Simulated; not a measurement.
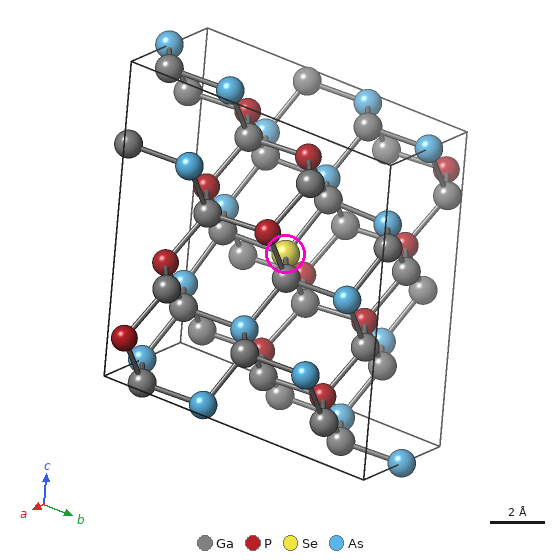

Drawn in the ball-and-stick manner and seen slightly off an axis. Lines trace the edges of the supercell. The host is Ga₂AsP, in a cell of 48 sites, and the cell carries a charge of -1. A ring marks the defect's site.

What kind of defect was put in?

Answer. Selenium on an arsenic site (a substitutional impurity). It is bonded to four Ga in a tetrahedral arrangement at about 2.5 to 2.6 Å.

The atoms were relaxed in the host's cell with DFT PBE, scalar-relativistic, plane waves, PAW.

The PBE relaxation behind this (48 atoms in its input) took 3 min (wall time) on 4 threads of Intel Xeon Platinum 8375C (Ice Lake), with a peak memory of 6.1 GiB. The machine was shared with other jobs. The program was a development build.
